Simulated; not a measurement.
System: ZrSiO4.

Input file:

```
crystal:
  lattice:
    - [-3.3099207021, 3.3099207021, 2.9976661022]
    - [3.3099207021, -3.3099207021, 2.9976661022]
    - [3.3099207021, 3.3099207021, -2.9976661022]
  atoms:
    - { symbol: Zr, position: [0.0, 0.0, 0.0] }
    - { symbol: Zr, position: [0.75, 0.25, 0.5] }
    - { symbol: Si, position: [0.5, 0.5, 0.0] }
    - { symbol: Si, position: [0.25, 0.75, 0.5] }
    - { symbol: O, position: [0.13667733, 0.32070008, 0.81597725] }
    - { symbol: O, position: [0.07070008, 0.75472283, 0.68402275] }
    - { symbol: O, position: [0.07070008, 0.38667733, 0.31597725] }
    - { symbol: O, position: [0.50472283, 0.32070008, 0.18402275] }
    - { symbol: O, position: [0.67929992, 0.49527717, 0.81597725] }
    - { symbol: O, position: [0.61332267, 0.92929992, 0.68402275] }
    - { symbol: O, position: [0.24527717, 0.92929992, 0.31597725] }
    - { symbol: O, position: [0.67929992, 0.86332267, 0.18402275] }
basis:
  ecutwfc: 420
kpoints:
  mp_grid: { grid: [6, 6, 6] }
hamiltonian:
  xc: pbe
scf:
  occupations: { method: gaussian, width: 0.02 }
output:
  forces: true
  stress: true
  eigenvalues: true
  write_density: true
  write_potential: true
  elf: true
  volumetric_format: npy
relax:
  adjacent_minimum: "off"
  f_tol: 0.005
  max_steps: 80
  cell: { stress_tol: 0.05 }
```

Run with:

```sh
dft run input.yaml --threads 8 --pin off --max-ram 16384MiB --backend cpu --events-out ev --progress --plain --runs-dir out
```

Below, planes, directions and counts refer to the conventional cell (a = 6.68 Å, b = 6.68 Å, c = 6.02 Å, α = 90.00°, β = 90.00°, γ = 90.00°).

The fields are those of the run's last geometry, not of the input's.

Space group I4₁/amd; a cell that goes back to a database of computed crystals (as listed there, or changed since), not necessarily the ambient phase.

All numbers below come from DFT PBE, scalar-relativistic, plane waves, PAW.

**Predict the valence pseudo-density and electron localisation function between the atoms.**

Si–O (1.64 Å): ρ at the midpoint is about 1.2 e/Å³; the ELF peaks at about 0.85 between the atoms: a shared but strongly polarised pair.

**Does the calculation make it a metal, or give it a gap?**

It is gapped, with a Kohn–Sham gap of 4.6 eV on the k-point mesh (the band edges may lie off the mesh, which would make the gap smaller).

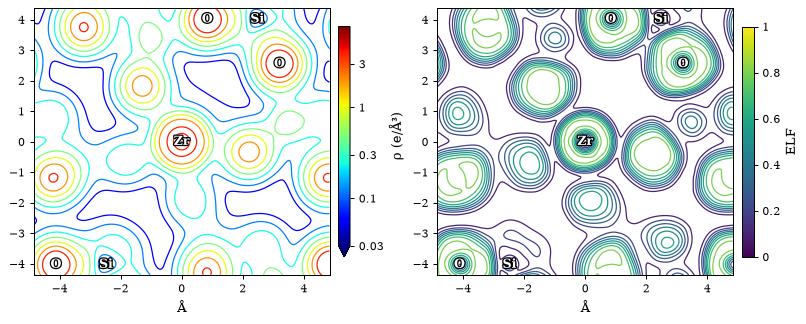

Computed valence pseudo-density and electron localisation function on the (111) plane of the conventional cell, in this order. Atoms just off the plane (Zr, 0.9 Å away, Si, 0.9 Å away and O, 0.4 Å away) can leave unmarked features too.

The density is the valence pseudo-density of a PAW calculation; it isn't the true density close to the nuclei.

The PBE cell relaxation behind this (12 atoms in its input) took 20 s on 8 threads of Arm Neoverse V1, with a peak memory of 0.76 GiB. The host was shared, and the program was a development build.
